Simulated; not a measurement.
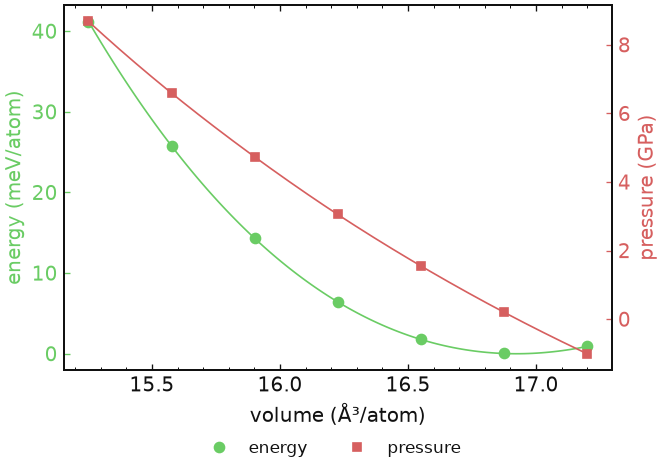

Caption: Energy and pressure against volume for EuF₂, space group Fm-3m (No. 225).

A third-order Birch–Murnaghan fit gives V0 = 16.92 Å³/atom, B0 = 66.5 GPa and B′ = 4.4. The energy is 41.17 meV/atom at volume 15.25 Å³/atom and 0.91 meV/atom at 17.20 Å³/atom; the lowest computed point is at volume 16.87 Å³/atom (0.04 meV/atom), in a single well. The pressure falls from 8.68 GPa at volume 15.25 Å³/atom to −1.01 GPa at 17.20 Å³/atom, and changes sign near 16.93 Å³/atom.

Computed with an electronic-structure code: plane-wave DFT, collinear spins; energies at scaled volumes of the given cell, shape and fractions fixed, counted from the fit's minimum, third-order Birch-Murnaghan fit. Level: PBE, collinear spin.

- k mesh: 8×8×8
- occupations: Fermi–Dirac
- smearing width: 0.05 eV
- potentials: built-in PAW
- wave cutoff: 420 eV
- density cutoff: 1680 eV

Cell as given: a = 4.098 Å, b = 4.098 Å, c = 4.098 Å, α = 60.00°, β = 60.00°, γ = 60.00°; 3 atoms.

Run time: the PBE equation of state behind this (3 atoms in its input) took 25 s on 2 threads of Arm Neoverse V1. The host was shared, so the time is rough. The program was a development build.
